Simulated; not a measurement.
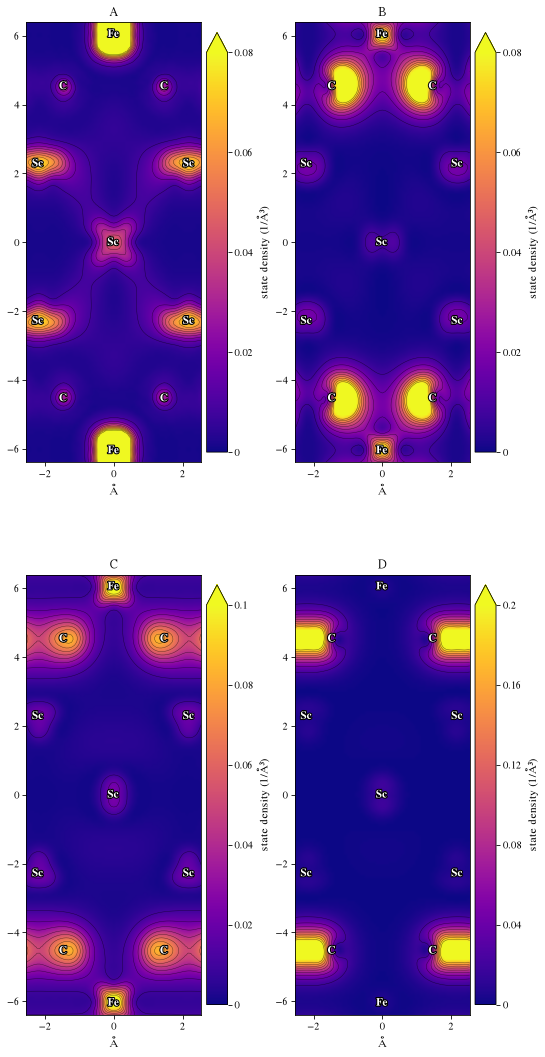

Sc3FeC4: densities of the states in four energy windows, on the (100) plane of the conventional cell.

Space group Immm; spin-polarised. Net moment 0.6 μB in the 8-atom cell of the calculation; not all magnetic orders were tried.

All numbers below come from DFT PBE, scalar-relativistic, plane waves, PAW.

The plotted fields are those of the smooth pseudo-waves, so they aren't physical inside the PAW spheres.

```yaml
crystal:
  lattice:
    - [3.36890, 0.00000, 0.00000]
    - [0.00000, 4.38180, 0.00000]
    - [0.00000, 0.00000, 12.09590]
  atoms:
    - { symbol: Sc, position: [0.50000, 0.00000, 0.50000] }
    - { symbol: Sc, position: [0.00000, 0.50000, 0.00000] }
    - { symbol: Sc, position: [0.00000, 0.00000, 0.81111] }
    - { symbol: Sc, position: [0.50000, 0.50000, 0.31111] }
    - { symbol: Sc, position: [0.50000, 0.50000, 0.68889] }
    - { symbol: Sc, position: [0.00000, 0.00000, 0.18889] }
    - { symbol: Fe, position: [0.00000, 0.50000, 0.50000] }
    - { symbol: Fe, position: [0.50000, 0.00000, 0.00000] }
    - { symbol: C, position: [0.00000, 0.83460, 0.62520] }
    - { symbol: C, position: [0.50000, 0.33460, 0.12520] }
    - { symbol: C, position: [0.00000, 0.16540, 0.62520] }
    - { symbol: C, position: [0.50000, 0.66540, 0.12520] }
    - { symbol: C, position: [0.50000, 0.66540, 0.87480] }
    - { symbol: C, position: [0.00000, 0.16540, 0.37480] }
    - { symbol: C, position: [0.50000, 0.33460, 0.87480] }
    - { symbol: C, position: [0.00000, 0.83460, 0.37480] }
```

Q: Match the panels to the energy ranges (zero at the Fermi level): −14.8 to −13.6 eV, −9.2 to −6.1 eV, −6.1 to −3.1 eV and 0.0 to +1.2 eV.

A: Panel A: 0.0 to +1.2 eV, the empty states just over the Fermi level, mainly Sc 3d (45 %), Fe 3d (35 %) and C 2p (20 %).
Panel B: −9.2 to −6.1 eV, the lower third of the occupied valence band, mainly C 2s (40 %), C 2p (30 %) and Sc 3d (15 %).
Panel C: −6.1 to −3.1 eV, the middle third of the occupied valence band, mainly C 2p (70 %) and Sc 3d (15 %).
Panel D: −14.8 to −13.6 eV, a separate group of bands (semicore or deep states), mainly C 2s (65 %) and C 2p (15 %).
The characters are Löwdin shares on a minimal set of atomic orbitals.

Cost: of two timed runs behind this (inputs of 8 atoms), the shorter took 80 s of wall time and the longer 3.4 min, on 2 threads of Arm Neoverse N1. Launch command: `dft run input.yaml --threads 2 --pin off --max-ram 4096MiB --backend cpu --events-out ev --progress --plain --runs-dir out`. The hosts were shared, and the program was a development build.
